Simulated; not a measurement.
System: YN (space group F-43m).

Calculation: all-electron LAPW DFT, no spin polarisation; energies at scaled volumes of the given cell, shape and fractions fixed, counted from the fit's minimum, third-order Birch-Murnaghan fit. All runs: no spin polarisation.

- k mesh: 9×9×9
- occupations: Fermi–Dirac
- smearing width: 0.05 eV
- potentials: all electron LAPW, scalar relativistic

Predict the energy against volume, with one curve for each functional. The cases: r2SCAN; PBEsol.

The fitted equilibrium volumes, smallest first, are PBEsol 17.843, r2SCAN 18.269 Å³/atom. The fitted bulk moduli, smallest first, are r2SCAN 118.4, PBEsol 119.3 GPa.

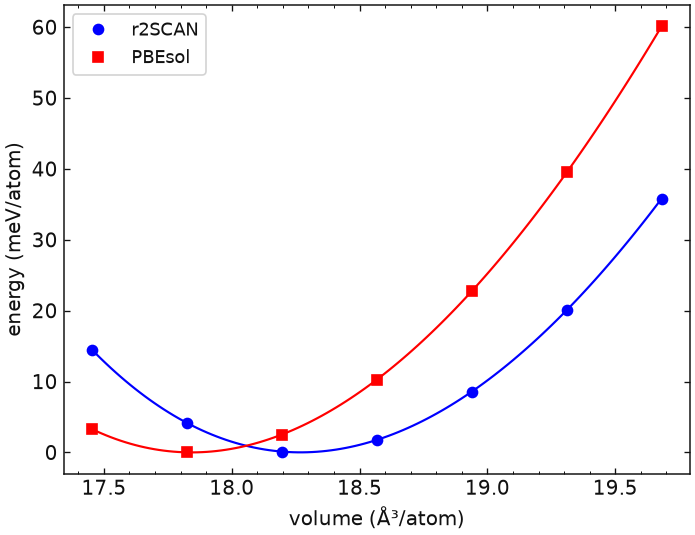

Run times: of two timed runs behind this (inputs of 2 atoms), the shorter needed 1.8 min of wall time and the longer 2 min, on one thread of Arm Neoverse V1. The hosts were shared with other jobs. The program was a development build.
